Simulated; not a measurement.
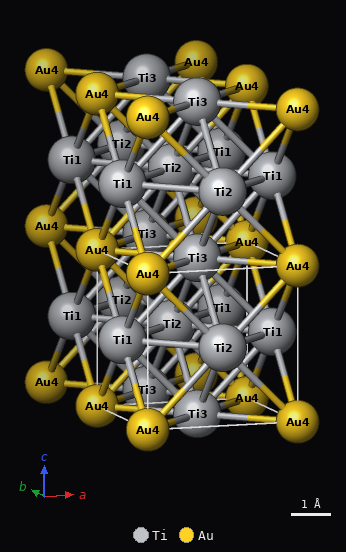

This is a symmetric starting cell of Ti3Au. The picture is a ball-and-stick view of the cell of the calculation, repeated 1 × 2 × 2 with one cell outlined, seen slightly off an axis.

Method: DFT PBEsol, scalar-relativistic, plane waves, PAW. Settings: plane-wave cutoff 420 eV; k-point mesh 10 × 10 × 10; occupations gaussian; smearing width 0.1 eV; no spin polarisation.

The variant: All lengths are scaled by +3.8 % (volume +12.0 %), the atoms keeping their fractional coordinates. No relaxation follows. The starting cell wasn't computed here and needn't be at equilibrium, so the pressure needn't be due to the change alone.

Q: What does the calculation give for the changed structure?

A: The pressure is −19.4 GPa (not all of it need come from the change, since the unchanged cell can be under pressure at this level too). All forces vanish by symmetry. Some distances before and after: Au–Ti 2.932 → 3.045 Å, Ti–Ti 2.932 → 3.045 Å. The space group stays Pm-3m (No. 221).

Drawn alike, the variant:

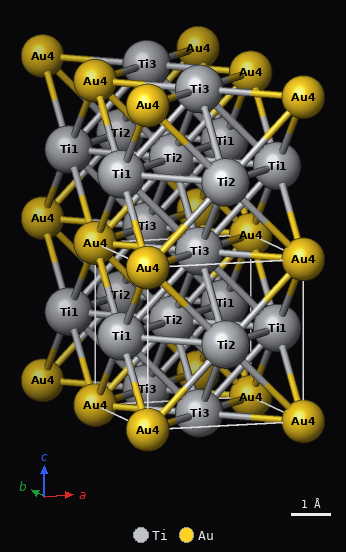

The PBEsol single point behind this (4 atoms in its input) took 4.5 s on one thread (processor not recorded). The command was `dft run input.yaml --threads 1 --pin off --max-ram 1331MiB --backend cpu --events-out ev --progress --plain --runs-dir out`. The program was a development build.
